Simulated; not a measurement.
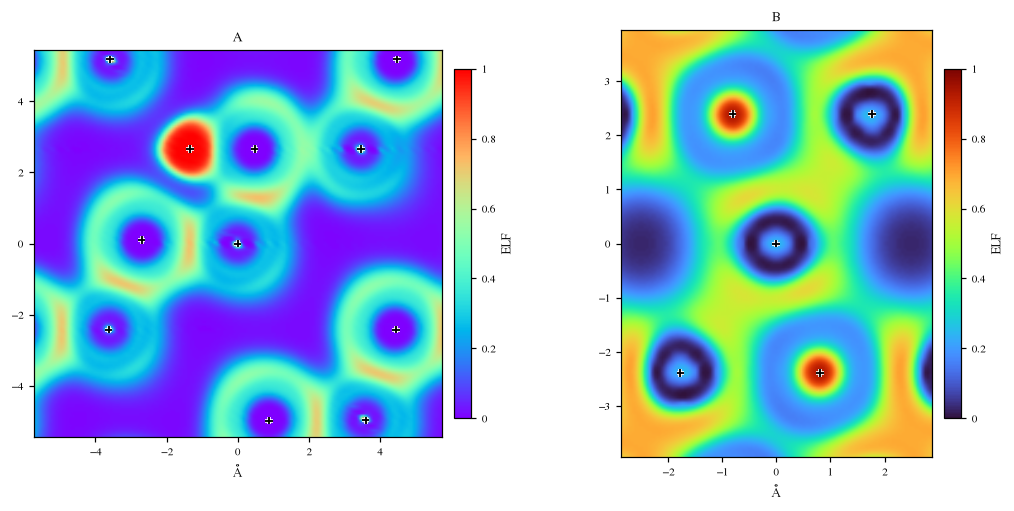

The electron localisation function of 2 systems, each on a plane through atoms (crosses mark nuclei in the plane).

Computed with an electronic-structure code, DFT PBE, scalar-relativistic, plane waves, PAW.

System 1: Ga$_{16}$Sb$_{16}$H (cell with a defect), the (11̄0) plane of the calculation cell. Computed without spin polarisation.

```
CELL_PARAMETERS angstrom
6.21549 -6.21549 -6.21549
-6.21549 -6.21549 6.21549
-6.21549 6.21549 -6.21549
ATOMIC_POSITIONS crystal
Ga 0.23846 0.23864 0.49278
Ga 0.25352 0.50120 0.25263
Ga 0.25066 0.75023 0.00269
Ga 0.00159 0.25204 0.75360
Ga 0.25186 0.00177 0.75359
Ga 0.00186 0.50119 0.49755
Ga 0.00034 0.75141 0.25295
Ga 0.75006 0.25085 0.00269
Ga 0.00026 0.00043 0.99679
Ga 0.76339 0.50117 0.75519
Ga 0.74844 0.74863 0.50009
Ga 0.50103 0.25368 0.25262
Ga 0.75124 0.00052 0.25295
Ga 0.50100 0.50117 0.99020
Ga 0.50100 0.76358 0.75521
Ga 0.50102 0.00204 0.49756
Sb 0.99799 0.25135 0.50233
Sb 0.00201 0.50114 0.24827
Sb 0.00389 0.75432 0.00526
Sb 0.75078 0.24805 0.75215
Sb 0.99993 0.00011 0.74725
Sb 0.75424 0.50118 0.50142
Sb 0.74823 0.74840 0.24796
Sb 0.50097 0.25392 0.00070
Sb 0.75415 0.00408 0.00527
Sb 0.50092 0.50111 0.71198
Sb 0.50099 0.75442 0.50144
Sb 0.24787 0.24804 0.24832
Sb 0.50096 0.00216 0.24827
Sb 0.25374 0.50114 0.00069
Sb 0.24786 0.75096 0.75214
Sb 0.25118 0.99817 0.50232
H 0.50077 0.50095 0.54382
```

System 2: Al$_{3}$Cu$_{2}$, the (110) plane of the conventional cell. Space group P-3m1; a cell that goes back to a database of computed crystals (as listed there, or changed since), not necessarily the ambient phase; computed without spin polarisation.

```
Al Cu
1.0
     4.14265    0.00000    0.00000
    -2.07133    3.58764    0.00000
     0.00000    0.00000    5.04027
Al Cu
3 2
Direct
  0.00000 0.00000 0.00000
  0.33333 0.66667 0.35119
  0.66667 0.33333 0.64881
  0.33333 0.66667 0.84018
  0.66667 0.33333 0.15982
```

Question: Which map belongs to which system?

Answer: Panel A is system 1, Ga$_{16}$Sb$_{16}$H: the plane holds Ga, Sb and H. Sb–H (1.81 Å): the ELF climbs to about 1 towards the hydrogen. Panel B is system 2, Al$_{3}$Cu$_{2}$: the plane holds Al and Cu. Al–Cu (2.52 Å): the ELF is about 0.45 at the midpoint.

Wall time of the runs: PBE cell relaxation (5 atoms), 54 s on one thread; PBE relaxation (33 atoms), 19 min on 4 threads. They ran on virtual AMD Turin (Zen 5). Launch command of the longer: `dft run input.yaml --threads 4 --pin off --max-ram 10240MiB --backend cpu --events-out ev --progress --plain --runs-dir out`. This isn't a like-for-like benchmark. The hosts were shared, so the times are rough. The program was a development build.
